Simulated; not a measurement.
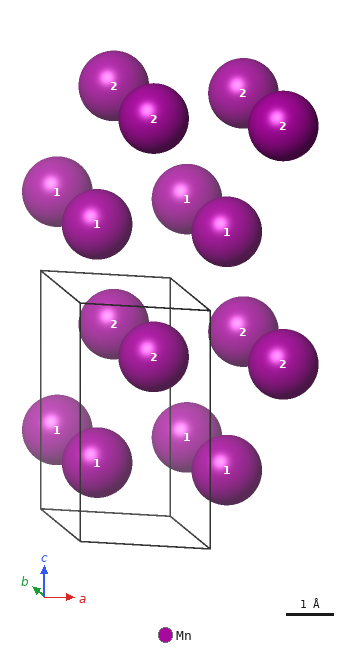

This is a symmetric starting cell of Mn (made from another compound by putting Mn in place of Zn). Style: spheres-only. Shown: the cell of the calculation, repeated 2 × 2 × 2 with one cell outlined, slightly off an axis.

Computed with DFT PBE, scalar-relativistic, plane waves, PAW. Settings: plane-wave cutoff 420 eV; k-point mesh 18 × 18 × 8; occupations gaussian; smearing width 0.1 eV; collinear spin.

Change: All lengths are scaled by +4.7 % (volume +14.7 %), the atoms keeping their fractional coordinates. No relaxation follows. The starting cell wasn't computed here and needn't be at equilibrium, so the pressure needn't be due to the change alone.

What does the calculation give for the changed structure?

Answer. Among the bonded contacts that change: Mn–Mn 3.156 → 3.304 Å, Mn–Mn 2.888 → 3.023 Å. The space group stays P6_3/mmc (No. 194). The pressure is −13.9 GPa (not all of it need come from the change, since the unchanged cell can be under pressure at this level too). The principal stresses (compression positive) are −18.0 GPa along c and −11.8 GPa across it. All forces vanish by symmetry.

The changed structure in the same view:

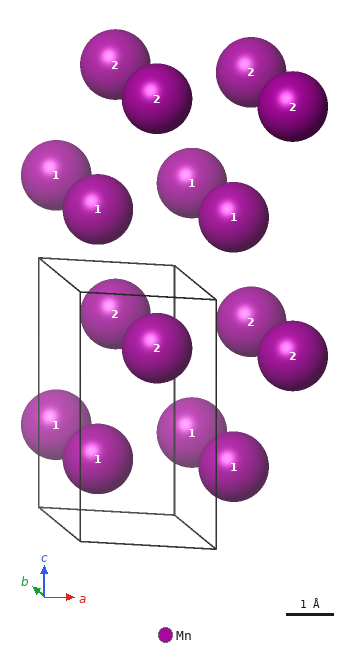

The PBE single point behind this (2 atoms in its input) took 52 s (wall time) on one thread (processor not recorded). Launch command: `dft run input.yaml --threads 1 --pin off --max-ram 1331MiB --backend cpu --events-out ev --progress --plain --runs-dir out`. The program was a development build.
